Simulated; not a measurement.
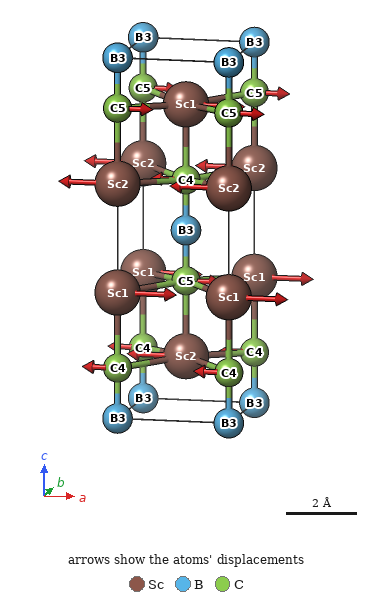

One vibrational mode of solid Sc2BC2 at the zone centre. The red arrows give the relative displacements of the atoms. The picture is a ball-and-stick view of the conventional cell (2 times the calculation's cell), seen slightly off an axis. Lengths and directions refer to the drawn axes.

All numbers below come from DFT LDA, scalar-relativistic, plane waves, PAW.

Input file:
```yaml
crystal:
  lattice:
    - [-1.6341665313, 1.6341665313, 5.2533367882]
    - [1.6341665313, -1.6341665313, 5.2533367882]
    - [1.6341665313, 1.6341665313, -5.2533367882]
  atoms:
    - { symbol: Sc, position: [0.3490904133, 0.3490904133, 0.0] }
    - { symbol: Sc, position: [0.6509095867, 0.6509095867, 0.0] }
    - { symbol: B, position: [0.0, 0.0, 0.0] }
    - { symbol: C, position: [0.1399547151, 0.1399547151, 0.0] }
    - { symbol: C, position: [0.8600452849, 0.8600452849, 0.0] }
basis:
  ecutwfc: 420
kpoints:
  mp_grid: { grid: [16, 16, 16] }
hamiltonian:
  xc: lda
scf:
  occupations: { method: fermi_dirac, width: 0.15 }
output:
  eigenvalues: true
phonons:
  method: dfpt
  eigenvectors: true
```

Run as
```bash
dft run input.yaml --threads 1 --pin off --max-ram 3072MiB --backend cpu --events-out ev --progress --plain --runs-dir out
```

The frequencies depend somewhat on the k-mesh and the smearing.

Give the symmetry, activity and frequency of this mode.

Answer. This is the E_g mode (doubly degenerate; one member of the set is drawn) at 215 cm⁻¹, the lowest optical level, Raman-active by symmetry. The B atoms stay at rest; atoms of one kind move against one another, with no net shift of any sublattice; it mainly bends the C–Sc, B–C bonds; the kinetic energy is shared as Sc 91 %, C 9 %.
